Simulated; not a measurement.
# Single-point calculation, with input and output: WO₂ (part 1 of 2)

- system: WO₂ (slab, 30 atoms in the cell)
- method: DFT, PBE, plane waves, PAW, no spin polarisation

The structure derives from a Materials Project entry. Some settings of this run were made unusual or wrong on purpose.

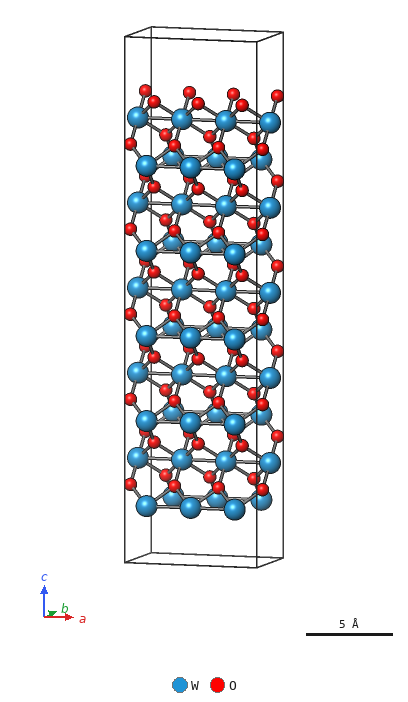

*The structure (ball-and-stick view of the 3 × 1 repeat of the cell, with the vacuum cut short, seen slightly off an axis). An atom can appear more than once, as a periodic image.*

### Outcome

- outcome: converged
- electrons treated: 260
- free energy: −115205.4837 eV
- Fermi energy: 6.447 eV
- gap on the k-point mesh: none (metallic)
- largest force (length of the vector): 9.448 eV/Å
- hardware: 2 threads of Intel Xeon @ 2.90GHz (Ice Lake), 32 GiB of memory available, shared host
- wall time: 2 min (CPU time 4 min)
- peak memory: 2.2 GiB

The input was spoiled on purpose: a density cutoff below the usual four times the waves' (`basis.ecutrho_ratio`). The density grid cannot represent the products of the waves. The run converged all the same; its numbers are those of the faulty input and shouldn't be used. The program warns: the cutoff is below the recommended one; the structure was made exactly symmetric; the density in the vacuum is higher than it should be, so vacuum levels may be off.

### The input
```yaml
crystal:
  lattice:
    - [2.699942088, 0.0, 0.0]
    - [0.0, 4.996681716, 0.0]
    - [0.0, 0.0, 38.8871599225]
  atoms:
    - { symbol: W, position: [0.4999999668, 0.0, 0.1928657175] }
    - { symbol: O, position: [0.9999998083, 0.2195461364, 0.2210722106] }
    - { symbol: O, position: [0.5000000921, 0.7195461364, 0.2289067302] }
    - { symbol: W, position: [0.9999999336, 0.5, 0.2571132233] }
    - { symbol: O, position: [0.499999775, 0.2804538636, 0.2853197164] }
    - { symbol: O, position: [5.89e-08, 0.7804538636, 0.293154236] }
    - { symbol: W, position: [0.4999999003, 0.0, 0.3213607291] }
    - { symbol: O, position: [0.9999997418, 0.2195461364, 0.3495672223] }
    - { symbol: O, position: [0.5000000256, 0.7195461364, 0.3574017418] }
    - { symbol: W, position: [0.9999998671, 0.5, 0.3856082349] }
    - { symbol: O, position: [0.4999997086, 0.2804538636, 0.4138147281] }
    - { symbol: O, position: [0.9999999924, 0.7804538636, 0.4216492476] }
    - { symbol: W, position: [0.4999998339, 0.0, 0.4498557408] }
    - { symbol: O, position: [0.9999996754, 0.2195461364, 0.4780622339] }
    - { symbol: O, position: [0.4999999592, 0.7195461364, 0.4858967534] }
    - { symbol: W, position: [0.9999998007, 0.5, 0.5141032466] }
    - { symbol: O, position: [0.4999996422, 0.2804538636, 0.5423097397] }
    - { symbol: O, position: [0.999999926, 0.7804538636, 0.5501442592] }
    - { symbol: W, position: [0.4999997675, 0.0, 0.5783507524] }
    - { symbol: O, position: [0.9999996089, 0.2195461364, 0.6065572455] }
    - { symbol: O, position: [0.4999998928, 0.7195461364, 0.6143917651] }
    - { symbol: W, position: [0.9999997342, 0.5, 0.6425982582] }
    - { symbol: O, position: [0.4999995757, 0.2804538636, 0.6708047513] }
    - { symbol: O, position: [0.9999998595, 0.7804538636, 0.6786392709] }
    - { symbol: W, position: [0.499999701, 0.0, 0.706845764] }
    - { symbol: O, position: [0.9999995425, 0.2195461364, 0.7350522571] }
    - { symbol: O, position: [0.4999998263, 0.7195461364, 0.7428867767] }
    - { symbol: W, position: [0.9999996678, 0.5, 0.7710932698] }
    - { symbol: O, position: [0.4999995093, 0.2804538636, 0.799299763] }
    - { symbol: O, position: [0.9999997931, 0.7804538636, 0.8071342825] }
basis:
  ecutwfc: 420
  ecutrho_ratio: 1
kpoints:
  mp_grid: { grid: [13, 7, 1] }
hamiltonian:
  xc: pbe
scf:
  occupations: { method: gaussian, width: 0.1 }
  max_iter: 60
output:
  forces: true
  eigenvalues: true
  stress: true
efield:
  axis: 3
  dipole_correction: true
  ramp_width: 0.04
```

Launched with:
```bash
dft run input.yaml --threads 2 --pin off --max-ram 5120MiB --backend cpu --events-out ev --progress --plain --runs-dir out
```

### What the program printed
```
Warning: the atoms were moved onto the symmetric positions of the space group found under crystal.symmetry.tolerance 1.0e-5 (fractional; no operation is sought that the atoms, as they stand in a round, miss by more than twice it, and no atom is moved by as much as it), and the run uses the moved positions. Before a round's move an operation carried an atom to 1.60e-6 Å from where it should land, the largest such distance. Atom 28 (counting from 0) moved farthest, by 1.32e-6 Å; the longest move in fractions of the cell, of whichever atom, is 0.04 of the tolerance, in 1 round. To run the atoms as typed, lower crystal.symmetry.tolerance until the operations that they miss are no longer found, or set crystal.symmetry.detect: false (a key that needs symmetry detection or time reversal refuses this as the deck is read). The positions used, in the order of the run's atom list: position: [0.5, 0.0, 0.1928657175]; position: [1.0, 0.2195461364, 0.2210722106]; position: [0.5, 0.7195461364, 0.2289067302]; position: [1.0, 0.5, 0.2571132233]; position: [0.5, 0.2804538636, 0.2853197164]; position: [-4.539302503894999e-19, 0.7804538636, 0.293154236]; position: [0.5, 0.0, 0.3213607291]; position: [1.0, 0.2195461364, 0.3495672223]; position: [0.5, 0.7195461364, 0.3574017418]; position: [1.0, 0.5, 0.3856082349]; position: [0.5, 0.2804538636, 0.4138147281]; position: [1.0, 0.7804538636, 0.4216492476]; position: [0.5, 0.0, 0.4498557408]; position: [1.0, 0.2195461364, 0.4780622339]; position: [0.5, 0.7195461364, 0.4858967534]; position: [1.0, 0.5, 0.5141032466]; position: [0.5, 0.2804538636, 0.5423097397]; position: [1.0, 0.7804538636, 0.5501442592]; position: [0.5, 0.0, 0.5783507524]; position: [1.0, 0.2195461364, 0.6065572455]; position: [0.5, 0.7195461364, 0.6143917651]; position: [1.0, 0.5, 0.6425982582]; position: [0.5, 0.2804538636, 0.6708047513]; position: [1.0, 0.7804538636, 0.6786392709]; position: [0.5, 0.0, 0.706845764]; position: [1.0, 0.2195461364, 0.7350522571]; position: [0.5, 0.7195461364, 0.7428867767]; position: [1.0, 0.5, 0.7710932698]; position: [0.5, 0.2804538636, 0.799299763]; position: [1.0, 0.7804538636, 0.8071342825];
Warning: basis.ecutrho_ratio = 1 (ecutrho = 420 eV) is below the records' recommended 1680 eV
settings of this run that can trade accuracy for cost: basis.ecutrho_ratio < 4. Do not mix this run's numbers with those of runs without the same settings; the input reference describes each key
Engine: dft, x86_64-unknown-linux-gnu
Pseudopotentials: kind: paw
Pseudopotential: W, paw, valence charge 14, recommended cutoff 420 eV (normal), W.paw
Pseudopotential: O, paw, valence charge 6, recommended cutoff 420 eV (normal), O.paw
Functional definition: PBE
  parameter kappa = 0.804
  parameter beta = 0.06672455060314922
  exchange = pbe_x(kappa = kappa, mu = beta*pi^2/3)
  correlation = pbe_c(beta = beta)
Crystal: 30 atoms, lattice volume = 524.617 Å³
Basis set: ecut = 420 eV, 10365 PW (Γ), exchange–correlation on 32×60×400 points (8 copies of the dense FFT grid, shifted against one another)
Bands: 160, of which v1, the nominal top of the filled ones, is band 130 counted from 1 (129 counted from 0)
Symmetry: 2 space group operations
Space group: Pm (ITA 6), of the structure as read, at distance tolerance 8.1e-5 Å
k-points: 28 of 91 (time reversal used)
Non-local potential: W, projectors of the file, l = 0: 3, l = 1: 2, l = 2: 2, l = 3: 1
Non-local potential: O, projectors of the file, l = 0: 2, l = 1: 2, l = 2: 1
PAW form: soft (Blöchl's): semilocal exchange-correlation on the pseudo side does not see the compensation charge
PAW one-centre angular grid: W, 590 points (default); XC on 64 Gauss nodes
PAW one-centre angular grid: O, 110 points (default); XC on 64 Gauss nodes
Initial density: superposition of atomic densities (neutral atoms: chi_scale 0, normalization atom), corrected by the library's trained network
Initial wavefunctions: pseudopotential atomic-orbital guess
Functional: x = pbe(κ = 0.804, μ = 0.2195149727645171), c = pbe(β = 0.06672455060314922)
SCF iter   1: F=—  HF=-115205.957023 eV  |F-HF|=—  |Δ(HF+E_count)|=         —  Δρ=2.01e-2  dr2=6.39e1  ethr=1.77e-3  p=-0.290 e·Å  D=-1.00e-1 V/Å  ΔV_dip=3.89 eV  dr2_dipole=8.53e1  V_vac-E_F(+/−)=8.81/4.93 eV  ⟨swp⟩=6.9  Hψ=20056  notcnv=0  defer=63
efield: sawtooth ramp at fractional position 0.9800 (placed from the atoms, in the widest stretch of the axis that holds none; the zero of the levels goes with the place), width 0.0400; the density the first Hamiltonian is built on has a dipole p = -0.290 e·Å; the dipole correction subtracts the counter field D = -1.00e-1 V/Å, which shifts the + side's vacuum level by +3.89 eV against the − side's; the planar-averaged density in the ramp window peaks in size at 5.0e-4 e/Å³
preconditioner: auto → LDOS  [metal: Δε(μ)=0.014 eV  Ē_g=10.687 eV  σ=0.100 eV  W_gap=0.08  n_scr=98 (ndim 8)  ℏωp=21.8 eV  f_vac=0.339  D(μ)=9.32/eV (n_scr^D=52)  β→1.0]
SCF iter   2: F=—  HF=-115206.701870 eV  |F-HF|=—  |Δ(HF+E_count)|=   7.45e-1  Δρ=5.08e-2  dr2=1.58e2  ethr=1.77e-3  p=-0.356 e·Å  D=-1.23e-1 V/Å  ΔV_dip=4.77 eV  dr2_dipole=2.24e2  V_vac-E_F(+/−)=9.57/4.81 eV  ⟨swp⟩=2.0  Hψ=7397  notcnv=0  defer=563  recentre
SCF iter   3: F=—  HF=-115205.529776 eV  |F-HF|=—  |Δ(HF+E_count)|=    1.17e0  Δρ=8.34e-3  dr2=7.28e0  ethr=1.77e-3  p=-0.304 e·Å  D=-1.05e-1 V/Å  ΔV_dip=4.07 eV  dr2_dipole=1.01e1  V_vac-E_F(+/−)=8.94/4.87 eV  ⟨swp⟩=2.1  Hψ=7004  notcnv=0  defer=267
SCF iter   4: F=—  HF=-115205.472080 eV  |F-HF|=—  |Δ(HF+E_count)|=   5.77e-2  Δρ=3.56e-3  dr2=2.81e-1  ethr=1.77e-3  p=-0.294 e·Å  D=-1.02e-1 V/Å  ΔV_dip=3.95 eV  dr2_dipole=8.58e-2  V_vac-E_F(+/−)=8.99/5.05 eV  ⟨swp⟩=1.0  Hψ=4979  notcnv=0  defer=160
SCF iter   5: F=—  HF=-115205.468390 eV  |F-HF|=—  |Δ(HF+E_count)|=   3.69e-3  Δρ=1.49e-3  dr2=3.29e-2  ethr=1.08e-4  p=-0.291 e·Å  D=-1.00e-1 V/Å  ΔV_dip=3.90 eV  dr2_dipole=4.81e-2  V_vac-E_F(+/−)=9.02/5.12 eV  ⟨swp⟩=1.8  Hψ=4639  notcnv=0  defer=401
SCF iter   6: F=—  HF=-115205.467210 eV  |F-HF|=—  |Δ(HF+E_count)|=   1.18e-3  Δρ=6.69e-4  dr2=6.88e-3  ethr=1.26e-5  p=-0.288 e·Å  D=-9.92e-2 V/Å  ΔV_dip=3.86 eV  dr2_dipole=8.58e-4  V_vac-E_F(+/−)=9.00/5.14 eV  ⟨swp⟩=2.0  Hψ=5399  notcnv=0  defer=401
SCF iter   7: F=—  HF=-115205.467409 eV  |F-HF|=—  |Δ(HF+E_count)|=   2.00e-4  Δρ=2.97e-4  dr2=1.07e-3  ethr=2.65e-6  p=-0.285 e·Å  D=-9.83e-2 V/Å  ΔV_dip=3.82 eV  dr2_dipole=6.64e-4  V_vac-E_F(+/−)=8.98/5.17 eV  ⟨swp⟩=2.0  Hψ=5610  notcnv=0  defer=408
SCF iter   8: F=—  HF=-115205.467418 eV  |F-HF|=—  |Δ(HF+E_count)|=   8.37e-6  Δρ=9.31e-5  dr2=7.47e-5  ethr=4.13e-7  p=-0.285 e·Å  D=-9.81e-2 V/Å  ΔV_dip=3.82 eV  dr2_dipole=1.56e-5  V_vac-E_F(+/−)=8.99/5.18 eV  ⟨swp⟩=2.0  Hψ=5104  notcnv=0  defer=408
SCF iter   9: F=—  HF=-115205.483646 eV  |F-HF|=—  |Δ(HF+E_count)|=   1.62e-2  Δρ=1.76e-4  dr2=2.05e-4  ethr=2.87e-8  p=-0.284 e·Å  D=-9.81e-2 V/Å  ΔV_dip=3.81 eV  dr2_dipole=2.62e-4  V_vac-E_F(+/−)=8.99/5.18 eV  ⟨swp⟩=4.2  Hψ=11580  notcnv=0  defer=427
SCF iter  10: F=—  HF=-115205.483681 eV  |F-HF|=—  |Δ(HF+E_count)|=   3.44e-5  Δρ=5.87e-5  dr2=3.03e-5  ethr=2.87e-8  p=-0.285 e·Å  D=-9.82e-2 V/Å  ΔV_dip=3.82 eV  dr2_dipole=1.61e-6  V_vac-E_F(+/−)=9.00/5.18 eV  ⟨swp⟩=2.0  Hψ=6756  notcnv=0  defer=437
SCF iter  11: F=—  HF=-115205.483691 eV  |F-HF|=—  |Δ(HF+E_count)|=   1.04e-5  Δρ=3.24e-5  dr2=1.10e-5  ethr=1.17e-8  p=-0.285 e·Å  D=-9.84e-2 V/Å  ΔV_dip=3.83 eV  dr2_dipole=8.48e-6  V_vac-E_F(+/−)=9.00/5.17 eV  ⟨swp⟩=2.4  Hψ=7392  notcnv=0  defer=439
SCF iter  12: F=—  HF=-115205.483690 eV  |F-HF|=—  |Δ(HF+E_count)|=   1.22e-6  Δρ=1.81e-5  dr2=3.45e-6  ethr=4.22e-9  p=-0.285 e·Å  D=-9.84e-2 V/Å  ΔV_dip=3.83 eV  dr2_dipole=4.95e-6  V_vac-E_F(+/−)=9.00/5.17 eV  ⟨swp⟩=2.1  Hψ=6471  notcnv=0  defer=440
SCF iter  13: F=—  HF=-115205.483691 eV  |F-HF|=—  |Δ(HF+E_count)|=   6.13e-7  Δρ=4.86e-6  dr2=1.01e-7  ethr=1.33e-9  p=-0.285 e·Å  D=-9.84e-2 V/Å  ΔV_dip=3.83 eV  dr2_dipole=4.24e-8  V_vac-E_F(+/−)=9.00/5.17 eV  ⟨swp⟩=2.1  Hψ=5833  notcnv=0  defer=442
SCF iter  14: F=-115205.483690 eV  HF=-115205.483691 eV  |F-HF|=6.51e-8  |Δ(HF+E_count)|=   4.05e-8  Δρ=2.91e-6  dr2=5.32e-8  ethr=3.85e-11  p=-0.285 e·Å  D=-9.84e-2 V/Å  ΔV_dip=3.83 eV  dr2_dipole=3.59e-8  V_vac-E_F(+/−)=9.00/5.17 eV  ⟨swp⟩=15.5  Hψ=23237  notcnv=0
WARN: efield: at this solve's end the planar-averaged density reaches 5.89e-4 e/Å³ inside the ramp window [0.9543, 0.0457] (bound 1e-5 e/Å³), and -5.47e-4 e/Å³ on another of its planes; the window's nearer edge stands 5.72 Å from this solve's nearest atom along the axis. Its work functions, free energy, forces, stress, dipole, levels and responses can be off, and this figure does not tell by how much. The cell may have no vacuum along `efield.axis`. A short vacuum, a low `basis.ecutwfc` or `basis.ecutrho_ratio` and negative occupations (`scf.occupations.method`) can put density there. See the manual's quickstart, § The vacuum guard
SCF 1 converged in 14 iterations: F = -115205.483690 eV  dr2 = 5.32e-8
  greatest PAW one-centre occupation: 0.998 electrons in one spin orbital (limit 2), on the W atom at site 21 (counted from 0), in its partial waves of l = 0
```

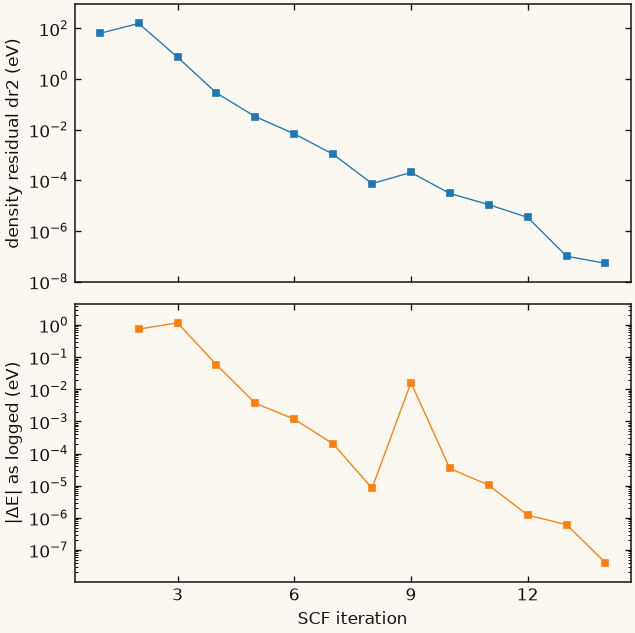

*Convergence of the self-consistent field: density residual dr2 and size of the energy change against the SCF iteration.*

The residual falls unevenly and jumps up by a factor of two or more 2 times on the way down.

```
SCF converged after 14 iterations
Free energy (F): -115205.483690 eV
Harris-Foulkes:  -115205.483691 eV  (|F-HF|=6.51e-8)
Internal energy: -115205.414150 eV  (E = F + TS)
E sigma→0 (E₀):  -115205.448920 eV
Entropy (-TS):   -0.069541 eV (-2.318 meV/atom)
Fermi energy:    6.447340 eV
Dipole field:    D = -0.098560 V/Å  (p = -0.285748 e·Å, saw-weighted, corrected)
Work function:   Φ+ = 8.9980 eV   Φ− = 5.1694 eV
Levels:          The Fermi level and band energies are counted from a zero that moves with the ramp; work functions are not
Vacuum region:   at the solve's end the planar-averaged density reaches 5.89e-4 e/Å³ inside the ramp window [0.9543, 0.0457] (bound 1e-5 e/Å³), and -5.47e-4 e/Å³ on another of its planes
--- Per-component energies (eV) ---
  E_band       = -3689.455506
  E_kinetic    = 7989.817610
  E_local      = -391284.377788  (includes V_loc(G=0)·N_el)
  E_nonlocal   = 966.448161
  E_hartree    = 192426.978015
  E_xc         = -4131.770282
  E_vxc        = -4250.611455  (∫ρ·V_xc dr)
  E_paw        = -88786.281003  (= ΣΔE_a)
  E_vpaw       = -1963.921050  (= ΣTr[D̂ρ^β])
  E_aug_tail   = 2.444534  (compensation charges beyond the density's cutoff)
  E_efield     = 0.014082  (sawtooth field / dipole correction)
  E_vefield    = -3.154847  (∫n·V_field dr)
  E_ewald      = 167611.312523
  E_smearing   = -0.069541  (= −TS)
  E_closure    = -0.000000  (closes the sum)
  Σ components = -115205.483690   (vs F -115205.483690, Δ=0.00e0)
```
